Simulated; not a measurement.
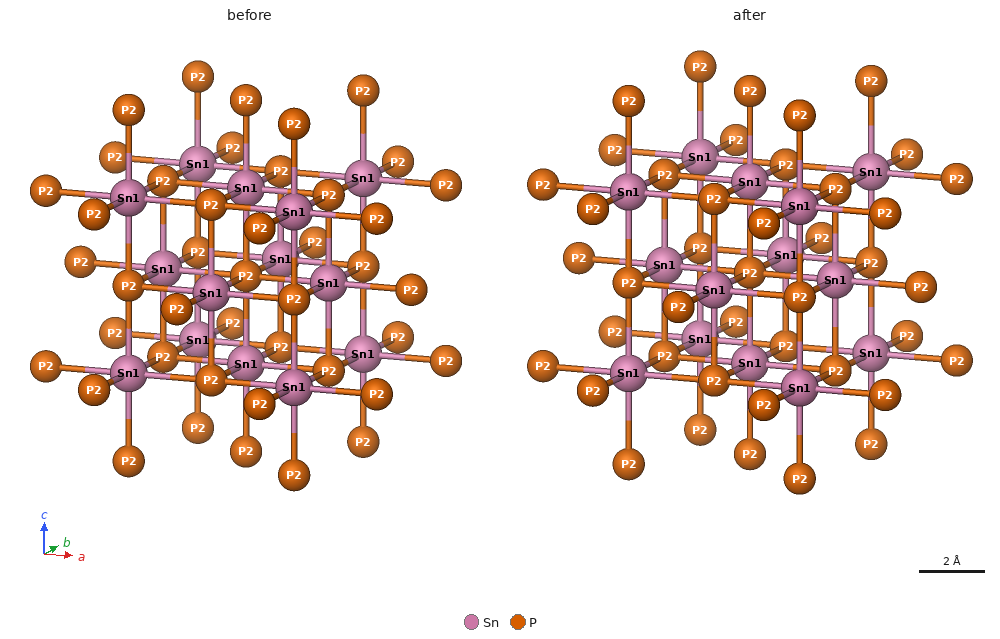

Left: a symmetric starting cell of SnP (made from another compound by putting P in place of As). Right: the same structure after one change, at the same scale. Style: ball-and-stick. Shown: the conventional cell (4 times the calculation's cell), slightly off an axis. Lengths and directions refer to the drawn axes.

These are results of DFT PBEsol, scalar-relativistic, plane waves, PAW, not measurements. (plane-wave cutoff 420 eV; k-point mesh 12 × 12 × 12; occupations gaussian; smearing width 0.1 eV; no spin polarisation)

### Which change leads from the left to the right?

All lengths are scaled by +3.4 % (volume +10.5 %), the atoms keeping their fractional coordinates. No relaxation follows. The starting cell wasn't computed here and needn't be at equilibrium, so pressure and forces aren't due to the change alone.

### How do the computed properties respond?

The pressure is −6.9 GPa (not all of it need come from the change, since the unchanged cell can be under pressure at this level too). All forces vanish by symmetry. Near-neighbour distances before and after: P–Sn 2.761 → 2.855 Å. The space group stays Fm-3m (No. 225).

Timing: the PBEsol single point behind this (2 atoms in its input) took 1.3 s of wall time on one thread (processor not recorded). Launch command: `dft run input.yaml --threads 1 --pin off --max-ram 1331MiB --backend cpu --events-out ev --progress --plain --runs-dir out`. The program was a development build.
